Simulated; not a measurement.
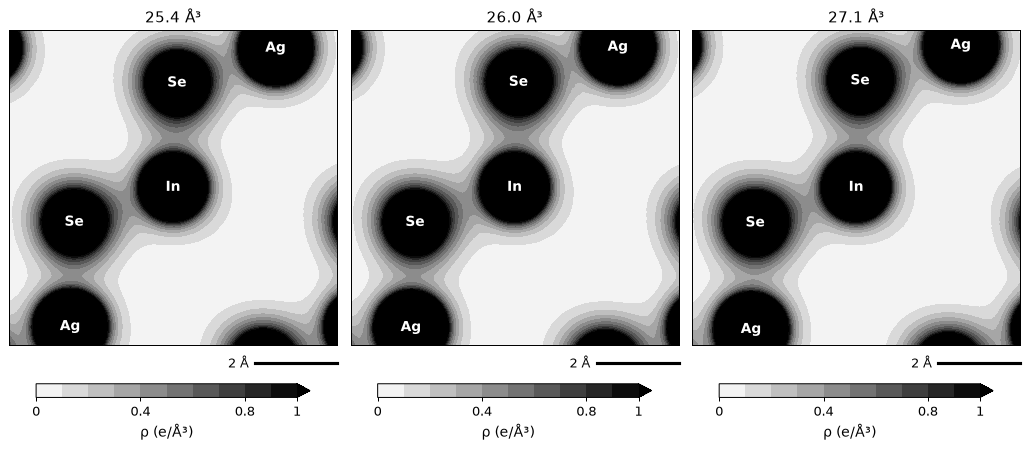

InAgSe2. The valence charge density (pseudo) of cells scaled evenly to different volumes (given per atom above each panel), on the (11̄0) plane of each (indices in the axes of the cell below), at one length scale and on one colour scale.

Computed with Kohn-Sham DFT of a periodic cell, PBE, built-in PAW.

The density is the valence pseudo-density of a PAW calculation; it isn't the true density close to the nuclei.

The largest cell:

```xyz
8
Lattice="-3.0652 3.0652 5.8736 3.0652 -3.0652 5.8736 3.0652 3.0652 -5.8736" Properties=species:S:1:pos:R:3 pbc="T T T"
In    3.0652    0.0000    2.9368
In    0.0000    0.0000    5.8736
Ag    0.0000    3.0652    2.9368
Ag    0.0000    0.0000    0.0000
Se    1.5326   -1.5326    4.4052
Se    1.5326    1.5326    7.3421
Se   -1.5326    1.5326    4.4052
Se    1.5326    1.5326    1.4684
```

| volume (Å³/atom) | Ag–Se contact in the plane (Å) | ρ at its midpoint (e/Å³) | pressure (GPa) | 
| --- | --- | --- | --- |
| 25.43 | 2.548 | 0.430 | 8.0 | 
| 25.97 | 2.566 | 0.417 | 6.4 | 
| 26.51 | 2.583 | ? | ? | 
| 27.05 | 2.601 | 0.389 | 3.5 | 
| 27.59 | 2.618 | 0.380 | 2.3 | 

Q: Estimate the missing row, and compare with the calculation.

A: Over the known rows ln ρ falls by 1.81 per Å of Ag–Se distance (a least-squares line), which gives 0.404 e/Å³ at 2.583 Å; the calculation gives 0.404 e/Å³. For the pressure, a straight line in volume between the neighbouring rows gives 4.9 GPa; the calculation gives 4.9.

Timing: 5 timed runs behind this (PBE single point; inputs of 8 atoms) took 28 to 29 s of wall time each (median 28 s), on 4 threads of Arm Neoverse N1. Launch command: `dft run input.yaml --threads 4 --pin off --max-ram 10240MiB --backend cpu --events-out ev --progress --plain --runs-dir out`. The hosts were shared with other jobs. The program was a development build.
